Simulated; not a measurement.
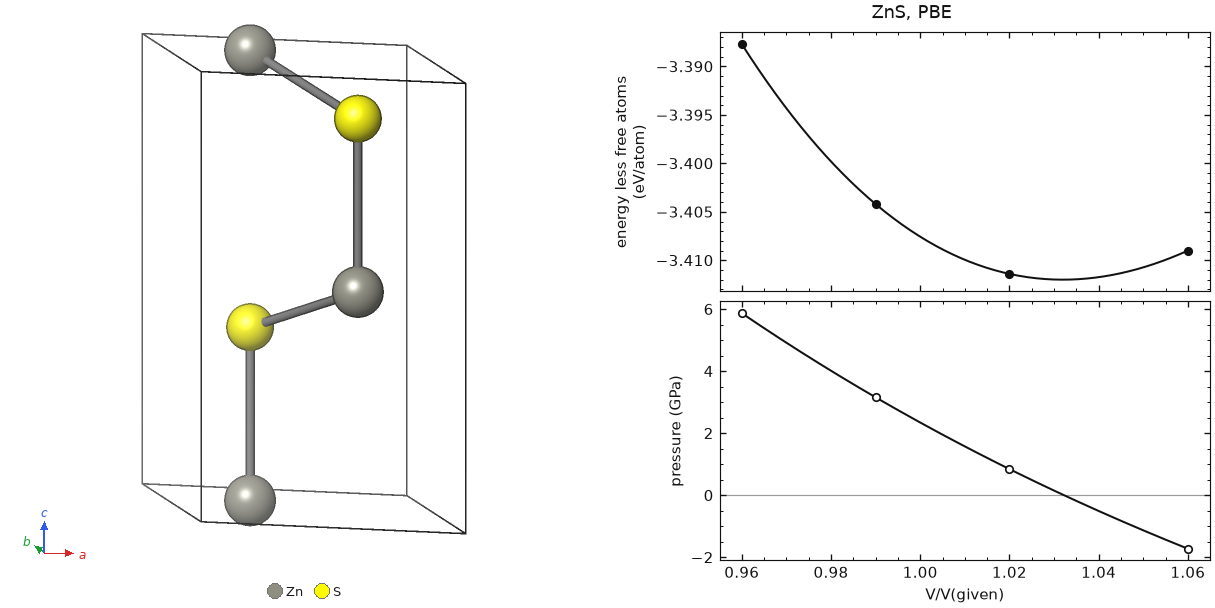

Energy less free atoms and pressure against V/V(given) for ZnS, space group P6_3mc (No. 186). The conventional cell is drawn beside the plot.

V(given) is 19.60 Å³/atom.

The energy less free atoms is −3.3877 eV/atom at V/V(given) 0.96 and −3.4090 eV/atom at 1.06; the lowest computed point is at V/V(given) 1.02 (−3.4114 eV/atom), and no other minimum shows among the points. The pressure falls from 5.868 GPa at V/V(given) 0.96 to −1.723 GPa at 1.06, and changes sign near 1.03.

Calculation: periodic Kohn-Sham DFT of a crystal at fixed atoms, scaled to the stated factor times the given cell; pressure positive in compression, energy less spherical unpolarised free atoms. Level: PBE.

```tsv
setting	value
method	all-electron LAPW
relativity	scalar
k mesh	8×8×5
occupations	Fermi–Dirac
smearing width	0.03 eV
basis error target	1 (meV/atom)
nucleus	Gaussian
```

Cell as given: a = 3.811 Å, b = 3.811 Å, c = 6.234 Å, α = 90.00°, β = 90.00°, γ = 120.00°; 4 atoms.

Note: the atomic fractions, and in a volume scan the shape, are frozen while scaling, which makes layered, chain and framework solids too stiff.

Cost: 4 timed runs behind this (inputs of 4 atoms) took 36 to 42 s of wall time each, on one thread of Intel Xeon Platinum 8488C (Sapphire Rapids). Launch command: `dft run input.yaml --threads 1 --pin off --max-ram 4096MiB --backend cpu --events-out ev --progress --plain --runs-dir out`. The hosts were shared with other jobs. The program was a development build.
